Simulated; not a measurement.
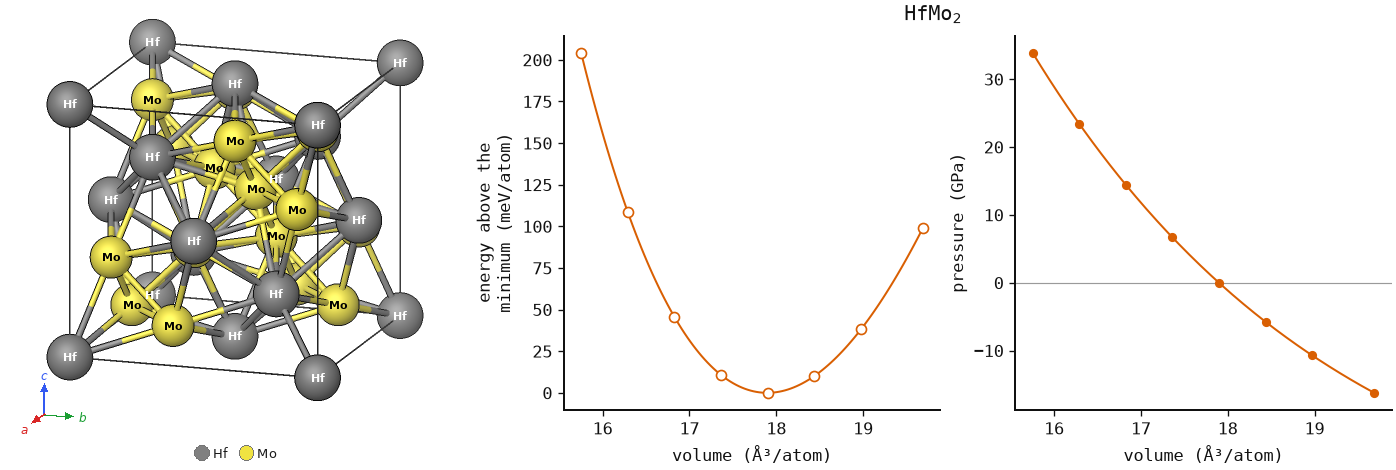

**Figure.** Energy above the minimum and pressure against volume for HfMo₂, space group Fd-3m (No. 227). The conventional cell is drawn beside the plot.

A third-order Birch–Murnaghan fit gives V0 = 17.90 Å³/atom, B0 = 207 GPa and B′ = 3.9. The energy above the minimum is 204.3 meV/atom at volume 15.752 Å³/atom and 99.0 meV/atom at 19.690 Å³/atom; the lowest computed point is at volume 17.900 Å³/atom (−0.1 meV/atom). The pressure falls from 33.90 GPa at volume 15.752 Å³/atom to −16.25 GPa at 19.690 Å³/atom, and changes sign near 17.90 Å³/atom. The solid is metallic at every point.

Method: third-order Birch-Murnaghan fit to density functional energies at scaled volumes of the given relaxed cell, shape and atoms relaxed at each volume (as far as symmetry leaves them free); energies count from the fitted minimum; plane waves with PAW datasets, Γ-centred k mesh. Level: r2SCAN, no spin polarisation.

| setting | value |
| --- | --- |
| wave cutoff | 500 eV |
| k mesh | 8×8×8 |
| occupations | Gaussian |
| smearing width | 0.1 eV |

Cell as given: a = 5.335 Å, b = 5.335 Å, c = 5.335 Å, α = 60.00°, β = 60.00°, γ = 60.00°; 6 atoms.

One of the inputs:
```
crystal:
  lattice:
    - [0.0, 3.7346100629, 3.7346100629]
    - [3.7346100629, 0.0, 3.7346100629]
    - [3.7346100629, 3.7346100629, 0.0]
  atoms:
    - { symbol: Hf, position: [0.5, 0.5, 0.5] }
    - { symbol: Hf, position: [0.75, 0.75, 0.75] }
    - { symbol: Mo, position: [0.125, 0.125, 0.125] }
    - { symbol: Mo, position: [0.625, 0.125, 0.125] }
    - { symbol: Mo, position: [0.125, 0.125, 0.625] }
    - { symbol: Mo, position: [0.125, 0.625, 0.125] }
basis:
  ecutwfc: 500
kpoints:
  mp_grid: { grid: [8, 8, 8] }
hamiltonian:
  xc: r2scan
scf:
  occupations: { method: gaussian, width: 0.1 }
output:
  forces: true
  stress: true
  eigenvalues: true
```

Run as:
```bash
dft run input.yaml --threads 1 --pin off --max-ram 2560MiB --backend cpu --events-out ev --progress --plain --runs-dir out
```

Wall time of the runs with 6 atoms in the input, where recorded: r2SCAN single point (7 runs), 26 to 34 s each; r2SCAN cell relaxation, 2.1 min. They ran on one thread of Arm Neoverse V1. The times give a sense of scale, and aren't a controlled comparison. The hosts were shared, so the times are rough. The program was a development build.
